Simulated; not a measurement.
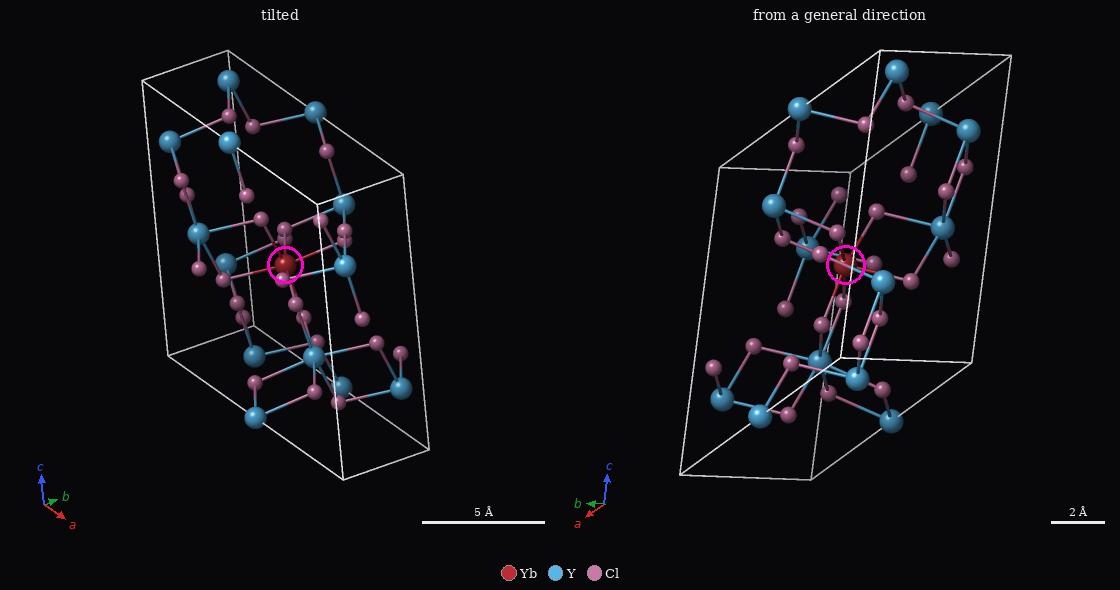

Ball-and-stick representation of a periodic structure, projected slightly off an axis and from a general direction. The frame is the supercell; atoms at its boundary are shown with their periodic copies. The host is YCl3, in a cell of 32 sites, and the cell is neutral. A ring marks the defect's site.

### Describe the defect.

Ytterbium on an yttrium site (a substitutional impurity). It is bonded to six Cl in a distorted octahedral arrangement at about 2.6 Å.

The atoms were relaxed in the host's cell with DFT PBE, scalar-relativistic, plane waves, PAW.

Run time: the PBE relaxation behind this (32 atoms in its input) needed 3.1 min on 8 threads of Arm Neoverse V1, with a peak memory of 6.3 GiB. The machine was shared with other jobs. The program was a development build.
